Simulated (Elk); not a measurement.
## WB2: band-structure calculation (part 2 of 2)

Continued. System: WB2 (3 atoms in the cell). Method: DFT, PBE, all-electron APW+lo, speed of light scaled, Dirac cores, scalar-relativistic bands with second-variational spin-orbit coupling (Elk 11.2.3 (patched build)); R·Gmax 7.5, 12×12×10 k-mesh. The structure derives from an entry of the Crystallography Open Database. It belongs to a series of runs on one base structure; here: speed of light scaled by 3.

Geometry of the input (Å; fractional positions):
```
3.0200  0.0000  0.0000
-1.5100  2.6154  0.0000
0.0000  0.0000  3.0500
B  0.3333  0.6667  0.5000
B  0.6667  0.3333  0.5000
W  0.0000  0.0000  0.0000
```

INFO.OUT, continued
```
Energies :
 Fermi                       :     0.65969839672557
 sum of occupied eigenvalues :     -9269.7971761385
 electron kinetic            :      15594.072793726
 core electron kinetic       :      14936.399538117
 Coulomb                     :     -30702.850770285
 Coulomb potential           :     -24448.571233849
 nuclear-nuclear             :     -1544.0946860743
 electron-nuclear            :     -33898.013189602
 Hartree                     :      4739.2571053918
 Madelung                    :     -18478.565153360
 xc potential                :     -415.29873601492
 xc effective B-field        :    -0.47938328289858E-09
 external B-field            :      0.0000000000000
 exchange                    :     -312.21931469271
 correlation                 :     -4.9375620416894
 electron entropic           :    -0.38378997961452E-03
 total energy                :     -15425.935237083
 (external B-field energy excluded from total)

Charges :
 core                        :    50.00000000
 valence                     :    34.00000000
 interstitial                :    4.555582111
 muffin-tins (core leakage)
  species : 1 (B)
   atom 1                    :    3.615873275     (  0.3697877677E-03)
   atom 2                    :    3.615873275     (  0.3697877677E-03)
  species : 2 (W)
   atom 1                    :    72.21267134     (  0.6226870752E-06)
 total in muffin-tins        :    79.44441789
 total calculated charge     :    83.99906200
 total charge                :    84.00000000
 error                       :   0.9379965549E-03

Moments :
 interstitial                :  -0.2385589013E-22  0.1369407020E-22 -0.5027198104E-23
 muffin-tins
  species : 1 (B)
   atom 1                    :   0.1804971321E-20 -0.1919664603E-21  0.1213598656E-21
   atom 2                    :   0.1804971321E-20 -0.1919664603E-21  0.1213598656E-21
  species : 2 (W)
   atom 1                    :   0.4025719733E-23 -0.1870678532E-22  0.1559128322E-22
 total in muffin-tins        :   0.3613968362E-20 -0.4026397060E-21  0.2583110145E-21
 total moment                :   0.3590112471E-20 -0.3889456358E-21  0.2532838163E-21

RMS change in Kohn-Sham potential (target) :   0.5889684354E-06 (  0.1000000000E-05)
Absolute change in total energy (target)   :   0.1043134034E-05 (  0.1000000000E-04)

Convergence targets achieved

┌──────────────────┐
│ Loop number : 18 │
└──────────────────┘

Energies :
 Fermi                       :     0.65969839573805
 sum of occupied eigenvalues :     -9269.7971766635
 electron kinetic            :      15594.072793216
 core electron kinetic       :      14936.399537253
 Coulomb                     :     -30702.850770111
 Coulomb potential           :     -24448.571232763
 nuclear-nuclear             :     -1544.0946860743
 electron-nuclear            :     -33898.013190370
 Hartree                     :      4739.2571063330
 Madelung                    :     -18478.565153730
 xc potential                :     -415.29873711629
 xc effective B-field        :    -0.47938329402306E-09
 external B-field            :      0.0000000000000
 exchange                    :     -312.21931471398
 correlation                 :     -4.9375620412883
 electron entropic           :    -0.38378997986710E-03
 total energy                :     -15425.935237440
 (external B-field energy excluded from total)

Charges :
 core                        :    50.00000000
 valence                     :    34.00000000
 interstitial                :    4.555582091
 muffin-tins (core leakage)
  species : 1 (B)
   atom 1                    :    3.615873278     (  0.3697877677E-03)
   atom 2                    :    3.615873278     (  0.3697877677E-03)
  species : 2 (W)
   atom 1                    :    72.21267135     (  0.6226852847E-06)
 total in muffin-tins        :    79.44441791
 total calculated charge     :    83.99906200
 total charge                :    84.00000000
 error                       :   0.9379964436E-03

Moments :
 interstitial                :  -0.1665090358E-22  0.1692958489E-22 -0.1554394721E-23
 muffin-tins
  species : 1 (B)
   atom 1                    :   0.5868814429E-20 -0.6082294644E-20  0.4919535436E-21
   atom 2                    :   0.5868814429E-20 -0.6082294644E-20  0.4919535436E-21
  species : 2 (W)
   atom 1                    :  -0.5435577138E-22 -0.3592797158E-22  0.1626082555E-22
 total in muffin-tins        :   0.1168327309E-19 -0.1220051726E-19  0.1000167913E-20
 total moment                :   0.1166662218E-19 -0.1218358767E-19  0.9986135180E-21

┌──────────────────────────────┐
│ Self-consistent loop stopped │
└──────────────────────────────┘

Warning : core states of species 1 leak from the muffin-tin :   0.3697877677E-03

Wrote STATE.OUT
```

File EVALCORE.OUT
```
Species :    1 (B), atom :    1
 n =  1, l =  0, k =  1 :   -5.750735668

Species :    1 (B), atom :    2
 n =  1, l =  0, k =  1 :   -5.750735668

Species :    2 (W), atom :    1
 n =  1, l =  0, k =  1 :   -2361.840506
 n =  2, l =  0, k =  1 :   -389.3950315
 n =  2, l =  1, k =  1 :   -373.1257005
 n =  2, l =  1, k =  2 :   -368.4945990
 n =  3, l =  0, k =  1 :   -88.33356182
 n =  3, l =  1, k =  1 :   -80.82267202
 n =  3, l =  1, k =  2 :   -79.83371341
 n =  3, l =  2, k =  2 :   -65.96888149
 n =  3, l =  2, k =  3 :   -65.71247493
 n =  4, l =  0, k =  1 :   -17.06018403
 n =  4, l =  1, k =  1 :   -13.92365493
 n =  4, l =  1, k =  2 :   -13.69865173
 n =  4, l =  2, k =  2 :   -8.042340019
 n =  4, l =  2, k =  3 :   -7.992420265
```

File EFG.OUT
```
(electric field gradient tensor is in Cartesian coordinates)


Species :    1 (B), atom :    1

 EFG tensor :
  0.3400998173E-02 -0.9786004539E-10 -0.1937030298E-15
 -0.9786004539E-10  0.3400998054E-02 -0.1154027916E-15
 -0.1937030298E-15 -0.1154027916E-15 -0.6801996227E-02
 trace :  -0.8673617380E-18
 eigenvalues :
 -0.6801996227E-02  0.3400997999E-02  0.3400998228E-02


Species :    1 (B), atom :    2

 EFG tensor :
  0.3400998173E-02 -0.9785991659E-10  0.3718064996E-16
 -0.9785991659E-10  0.3400998054E-02 -0.2462569640E-15
  0.3718064996E-16 -0.2462569640E-15 -0.6801996227E-02
 trace :   0.3469446952E-17
 eigenvalues :
 -0.6801996227E-02  0.3400997999E-02  0.3400998228E-02


Species :    2 (W), atom :    1

 EFG tensor :
  0.2061355767      0.3626831269E-10  0.1129516539E-16
  0.3626831269E-10  0.2061355767      0.1180147613E-16
  0.1129516539E-16  0.1180147613E-16 -0.4122711534
 trace :   0.2386979503E-14
 eigenvalues :
 -0.4122711534      0.2061355767      0.2061355768
```

File LINENGY.OUT
```
Species : 1 (B), atom : 1
 APW functions :
  l = 0, energy derivative = 0 :   0.1500000000
  l = 1, energy derivative = 0 :   0.1500000000
  l = 2, energy derivative = 0 :   0.1500000000
  l = 3, energy derivative = 0 :   0.1500000000
  l = 4, energy derivative = 0 :   0.1500000000
  l = 5, energy derivative = 0 :   0.1500000000
  l = 6, energy derivative = 0 :   0.1500000000
  l = 7, energy derivative = 0 :   0.1500000000
  l = 8, energy derivative = 0 :   0.1500000000
 local-orbital functions :
  l.o. = 1, l = 0, energy derivative = 0 :   0.1500000000
  l.o. = 1, l = 0, energy derivative = 1 :   0.1500000000
  l.o. = 2, l = 1, energy derivative = 0 :   0.1500000000
  l.o. = 2, l = 1, energy derivative = 1 :   0.1500000000
  l.o. = 3, l = 1, energy derivative = 0 :   0.1500000000
  l.o. = 3, l = 1, energy derivative = 1 :   0.1500000000
  l.o. = 3, l = 1, energy derivative = 2 :   0.1500000000

Species : 1 (B), atom : 2
 APW functions :
  l = 0, energy derivative = 0 :   0.1500000000
  l = 1, energy derivative = 0 :   0.1500000000
  l = 2, energy derivative = 0 :   0.1500000000
  l = 3, energy derivative = 0 :   0.1500000000
  l = 4, energy derivative = 0 :   0.1500000000
  l = 5, energy derivative = 0 :   0.1500000000
  l = 6, energy derivative = 0 :   0.1500000000
  l = 7, energy derivative = 0 :   0.1500000000
  l = 8, energy derivative = 0 :   0.1500000000
 local-orbital functions :
  l.o. = 1, l = 0, energy derivative = 0 :   0.1500000000
  l.o. = 1, l = 0, energy derivative = 1 :   0.1500000000
  l.o. = 2, l = 1, energy derivative = 0 :   0.1500000000
  l.o. = 2, l = 1, energy derivative = 1 :   0.1500000000
  l.o. = 3, l = 1, energy derivative = 0 :   0.1500000000
  l.o. = 3, l = 1, energy derivative = 1 :   0.1500000000
  l.o. = 3, l = 1, energy derivative = 2 :   0.1500000000

Species : 2 (W), atom : 1
 APW functions :
  l = 0, energy derivative = 0 :   0.1500000000
  l = 1, energy derivative = 0 :   0.1500000000
  l = 2, energy derivative = 0 :   0.1500000000
  l = 3, energy derivative = 0 :   0.1500000000
  l = 4, energy derivative = 0 :   0.1500000000
  l = 5, energy derivative = 0 :   0.1500000000
  l = 6, energy derivative = 0 :   0.1500000000
  l = 7, energy derivative = 0 :   0.1500000000
  l = 8, energy derivative = 0 :   0.1500000000
 local-orbital functions :
  l.o. = 1, l = 0, energy derivative = 0 :   0.1500000000
  l.o. = 1, l = 0, energy derivative = 1 :   0.1500000000
  l.o. = 2, l = 1, energy derivative = 0 :   0.1500000000
  l.o. = 2, l = 1, energy derivative = 1 :   0.1500000000
  l.o. = 3, l = 2, energy derivative = 0 :   0.1500000000
  l.o. = 3, l = 2, energy derivative = 1 :   0.1500000000
  l.o. = 4, l = 3, energy derivative = 0 :   0.1500000000
  l.o. = 4, l = 3, energy derivative = 1 :   0.1500000000
  l.o. = 5, l = 3, energy derivative = 0 :   0.1500000000
  l.o. = 5, l = 3, energy derivative = 0 :  -0.6471861581
  l.o. = 6, l = 0, energy derivative = 0 :   0.1500000000
  l.o. = 6, l = 0, energy derivative = 0 :   -1.587938503
  l.o. = 7, l = 1, energy derivative = 0 :   0.1500000000
  l.o. = 7, l = 1, energy derivative = 0 :  -0.6590346159
  l.o. = 8, l = 2, energy derivative = 0 :   0.1500000000
  l.o. = 8, l = 2, energy derivative = 0 :   0.7583217270
  l.o. = 9, l = 3, energy derivative = 0 :   0.1500000000
  l.o. = 9, l = 3, energy derivative = 1 :   0.1500000000
  l.o. = 9, l = 3, energy derivative = 2 :   0.1500000000
```

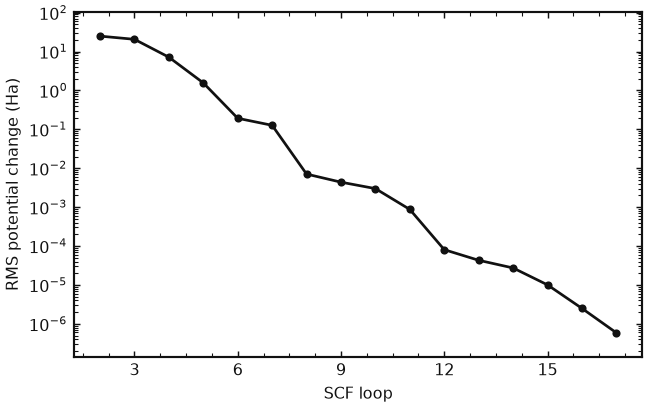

**Figure 1.** Convergence of the self-consistent field: RMS potential change against the SCF loop. The residual falls at every step.

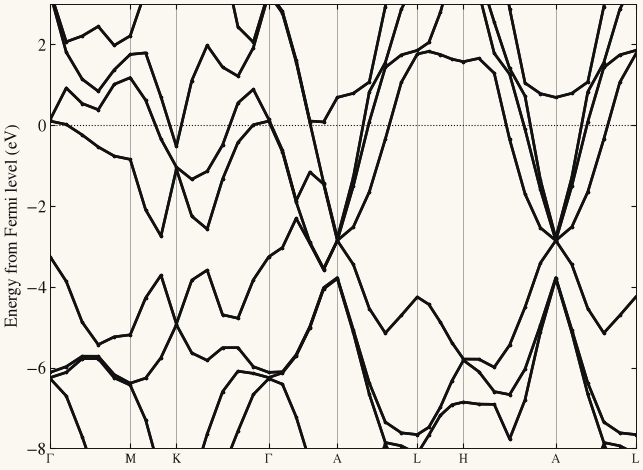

**Figure 2.** Band structure along Γ–M–K–Γ–A–L–H–A–L, with energies from the Fermi level. Bands cross the Fermi level: a metal at this level of theory.

Summary

```csv
quantity,value
outcome,converged
space group (tolerance 0.01 Å),P6/mmm (191)
total energy,−15425.935237 hartree
Fermi energy,0.659698 hartree
electronic character,metal
wall time,4.6 min
peak memory,0.11 GiB
```

Remarks

Warnings of the run: spin-orbit splittings by the second variation are low, by 9 per cent in xenon's p shell and 22 in radon's: local-orbitals by j (lorbdm 7 and 8, zora) mend levels alone; core states of species 1 leak from the muffin-tin.

Hardware used: one thread of Arm Neoverse V1. The host was shared with other jobs.
